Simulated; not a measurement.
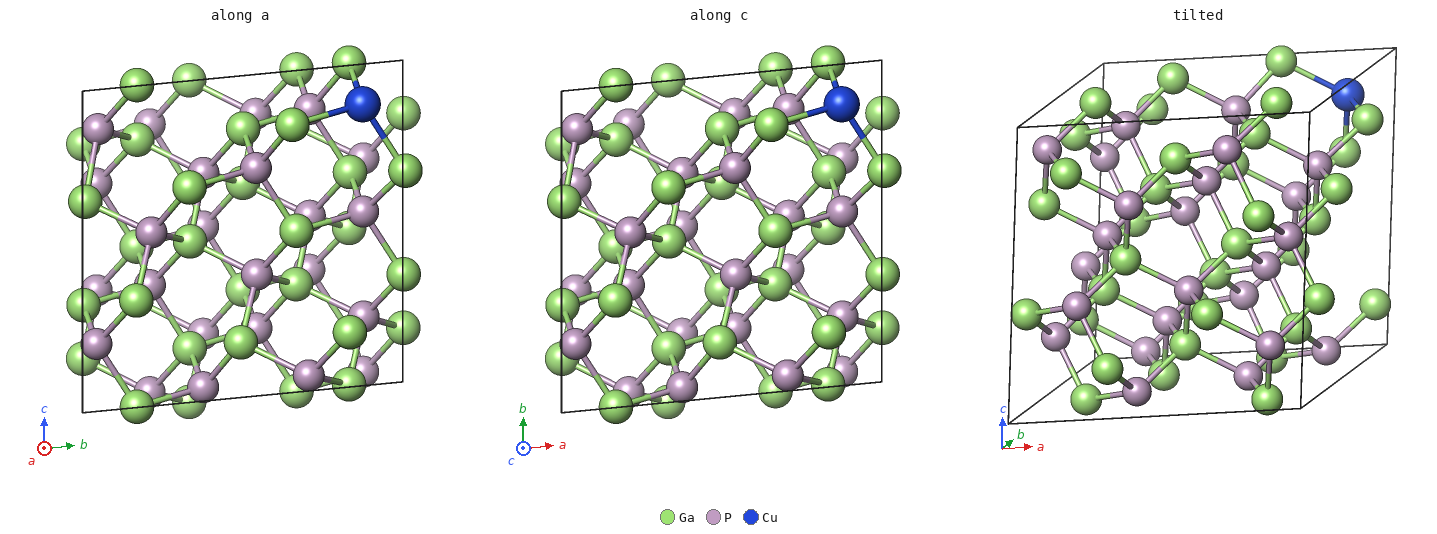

Crystal structure, ball-and-stick style, seen along the a axis, along the c axis and slightly off an axis. The lines enclose the simulation cell; boundary atoms appear with their images. Cell: a = 10.056 Å, b = 10.056 Å, c = 10.056 Å, α = 83.90°, β = 83.90°, γ = 83.90°.

In words:

- Chemical formula Ga24CuP24.
- The structure has R3 (No. 146) symmetry and a rhombohedral (trigonal R) lattice.
- It has 49 atoms to the cell (24 Ga, 1 Cu, 24 P).
- The Cu atoms are each bonded to three Ga and three P (about 2.5 Å to Ga, 2.3 Å to P).
- Counting contacts within bonding distance, the coordination numbers are Ga 4 to 5 (mean 4.1) and P 4 to 5 (mean 4.1).
- The bonds build a three-dimensional framework.

The model was built from a structure listed in the Materials Project, repeated into a supercell with a point defect put in. The atoms were relaxed in a fixed cell with DFT PBE, scalar-relativistic, plane waves, PAW.

Cost: the PBE relaxation behind this (49 atoms in its input) took 87 s on 4 threads of Intel Xeon 6975P-C (Granite Rapids), with a peak memory of 5 GiB. The host was shared, so the time is rough. The program was a development build.
